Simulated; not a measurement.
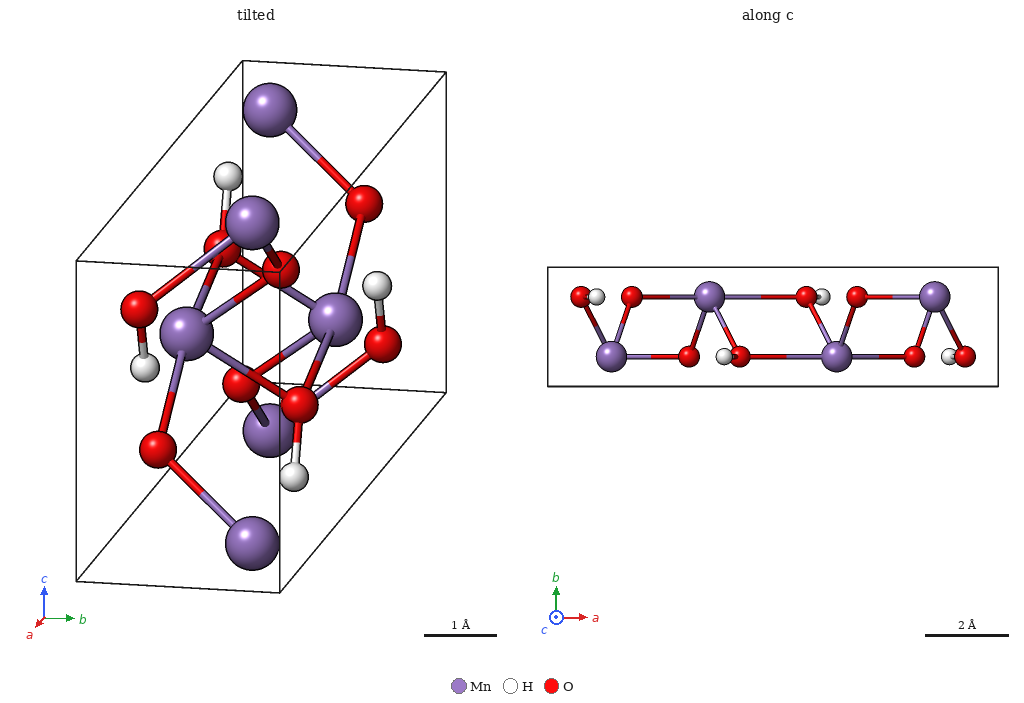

The figure gives a ball-and-stick picture of the atoms, viewed slightly off an axis and along the c axis. Lines trace the edges of the conventional unit cell.

The box has a = 10.947 Å, b = 2.901 Å, c = 4.625 Å, α = 90.00°, β = 90.00°, γ = 90.00°.

### Find the formula by counting the atoms in the cell.

MnHO2. The cell holds 4 Mn, 4 H, 8 O, counting shared atoms by their share.

### Space group?

Pnma (No. 62), with Mn on 4c, H on 4c, O on 4c and O on 4c.

The starting point was a structure as deposited in the Crystallography Open Database. Cell shown after relaxation with DFT PBE, scalar-relativistic, plane waves, PAW.

A run of the PBE cell relaxation behind this (16 atoms in its input) took 19 min (wall time) on one thread of Arm Neoverse V1, with a peak memory of 1.7 GiB. The host was shared, so the time is rough. The program was a development build.
